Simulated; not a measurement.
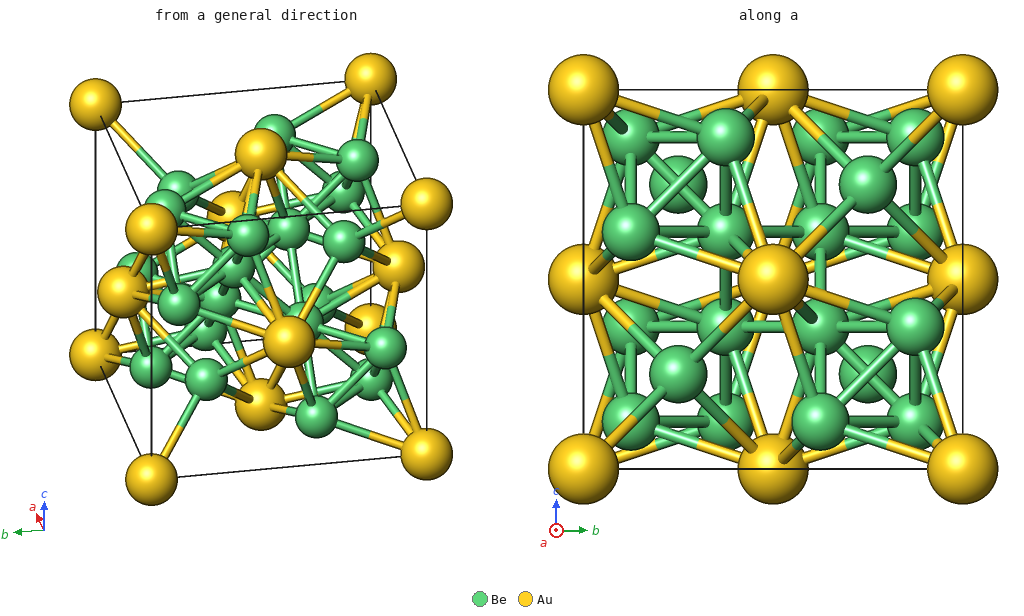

The crystal in a ball-and-stick representation, seen from a general direction and along the a axis. The lines enclose the conventional unit cell; boundary atoms appear with their images.

Sticks mark Au–Be up to 2.83 Å, Be–Be up to 2.34 Å (cut-off distances).

What is the formula unit?

Answer. Be5Au. The cell holds 20 Be, 4 Au, counting shared atoms by their share.

To which lattice type does it belong?

Answer. Face-centred cubic.

Describe the bonded network.

Answer. The bonds build a three-dimensional framework.

Its origin is a structure as deposited in the Crystallography Open Database. Earlier steps of the study, as a rule a relaxation of our own, may have changed the cell and positions, so they can lie some per cent off the listed ones. An electronic-structure calculation with the program was run on it.

Timing: a run of the PBEsol single point behind this (6 atoms in its input) took 1.6 s of wall time on one thread of Arm Neoverse V2, with a peak memory of 0.3 GiB. The host was shared with other jobs. The program was a development build.
